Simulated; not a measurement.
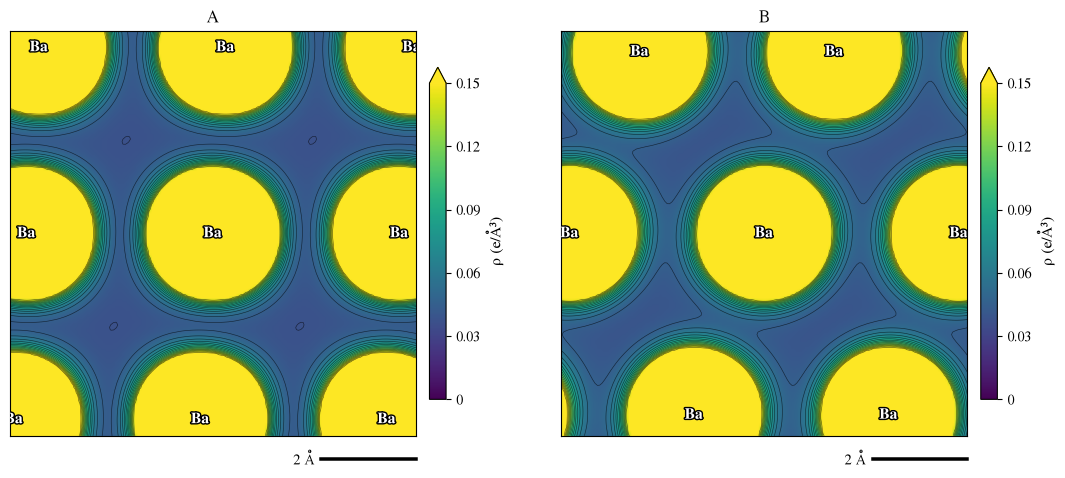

Ba. The valence charge density (pseudo) of two cells that differ in size and shape, on the (001) plane of each (indices in the axes of the calculation cell), at one length scale and on one colour scale; one has 58.5 and the other 60.9 Å³ an atom.

Computed with DFT PBEsol, scalar-relativistic, plane waves, PAW.

In a PAW calculation such maps are meaningful between the atoms, not at the nuclei.

The larger cell:

```yaml
crystal:
  lattice:
    - [-1.13829, 2.66871, 2.66871]
    - [2.66871, -1.13829, 2.66871]
    - [2.66871, 2.66871, -1.13829]
  atoms:
    - { symbol: Ba, position: [0.00000, 0.00000, 0.00000] }
```

The smaller cell: a = 4.116 Å, b = 4.116 Å, c = 4.116 Å, α = 68.88°, β = 68.88°, γ = 68.88°.

Q: Which is the denser cell? Describe the effect of the change.

A: Panel B is the smaller cell, by 4 % in volume. From the larger cell to the smaller, Ba–Ba goes from 3.94 to 4.12 Å, and the density at its midpoint from 0.04 to 0.05 e/Å³; the pressure goes from −0.6 to 0.1 GPa.

Cost: of two timed runs behind this (PBEsol single point), the shorter took 23 s of wall time and the longer 27 s, on one thread of Arm Neoverse N1. The hosts were shared, so the times are rough. The program was a development build.
